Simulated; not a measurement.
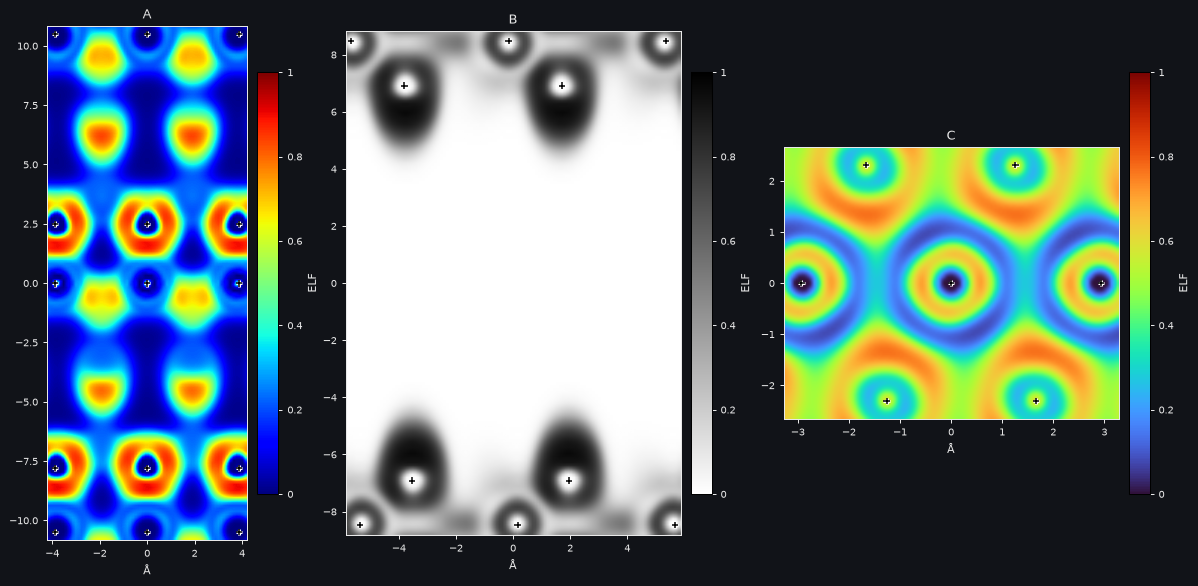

The ELF of 3 systems, each on a plane through atoms (crosses mark nuclei in the plane).

Computed with DFT PBEsol, scalar-relativistic, plane waves, PAW.

System 1: InGaP$_{2}$, the (100) plane of the conventional cell. Space group R3m; a cell that goes back to a database of computed crystals (as listed there, or changed since), not necessarily the ambient phase; not relaxed (largest force 0.7 eV/Å).

```cif
data_structure
_symmetry_space_group_name_H-M 'P 1'
_symmetry_Int_Tables_number 1
_cell_length_a 3.8739
_cell_length_b 3.8739
_cell_length_c 20.9770
_cell_angle_alpha 90.000
_cell_angle_beta 90.000
_cell_angle_gamma 120.000
_cell_volume 272.64
loop_
_atom_site_label
_atom_site_type_symbol
_atom_site_fract_x
_atom_site_fract_y
_atom_site_fract_z
_atom_site_occupancy
In1 In 0.33333 0.66667 0.16738 1
In2 In 0.00000 0.00000 0.50071 1
In3 In 0.66667 0.33333 0.83405 1
Ga1 Ga 0.00000 0.00000 0.00006 1
Ga2 Ga 0.66667 0.33333 0.33340 1
Ga3 Ga 0.33333 0.66667 0.66673 1
P1 P 0.00000 0.00000 0.11936 1
P2 P 0.66667 0.33333 0.45270 1
P3 P 0.33333 0.66667 0.78603 1
P4 P 0.33333 0.66667 0.29653 1
P5 P 0.00000 0.00000 0.62986 1
P6 P 0.66667 0.33333 0.96319 1
```

System 2: TiSi, the (11̄0) plane of the conventional cell. Space group P2/m; a structure from a database of computed crystals, not necessarily the ambient phase; changed on purpose from its base cell (strain -0.1000 x Voigt [0, 0, 0, 0, 0, 1], atoms carried along); computed pressure about −3 GPa in this cell; computed without spin polarisation.

```
Ti Si
1.0
    -1.71030   -2.02682    0.00000
     0.00000    0.00000    3.80393
    -1.92206    2.20843    0.00000
Ti Si
1 1
Direct
  0.50000 0.00000 0.50000
  0.00000 0.50000 0.00000
```

System 3: WS$_{2}$, the (010) plane of the conventional cell. Space group Cm; a structure from a database of computed crystals, not necessarily the ambient phase; changed on purpose from its base cell (strain +0.0187 x Voigt [0, 0, 0, 1, 0, 0], atoms carried along); not relaxed (largest force 0.3 eV/Å).

Match each panel to its system.

Answer. Panel A is system 1, InGaP$_{2}$: the plane holds In, Ga and P. Ga–P (2.50 Å): the ELF peaks at about 0.90 in the valence shell of P, 0.9 Å from its nucleus, and is about 0.75 at the midpoint. Panel B is system 3, WS$_{2}$: the plane holds W and S. W–S (2.39 Å): the ELF peaks at about 0.85 in the valence shell of S, 0.8 Å from its nucleus, and is about 0.50 at the midpoint. Panel C is system 2, TiSi: the plane holds Ti and Si. Ti–Si (2.63 Å): the ELF peaks at about 0.75 in the valence shell of Si, 0.9 Å from its nucleus, and is about 0.40 at the midpoint.

Cost: 3 timed runs behind this (PBEsol single point; inputs of 2 to 4 atoms) took 63 s to 1.7 min of wall time each, on one thread of Intel Xeon at 2.5 GHz (Skylake/Cascade Lake). Launch command: `dft run input.yaml --threads 1 --pin off --max-ram 2560MiB --backend cpu --events-out ev --progress --plain --runs-dir out`. The hosts were shared with other jobs. The program was a development build.
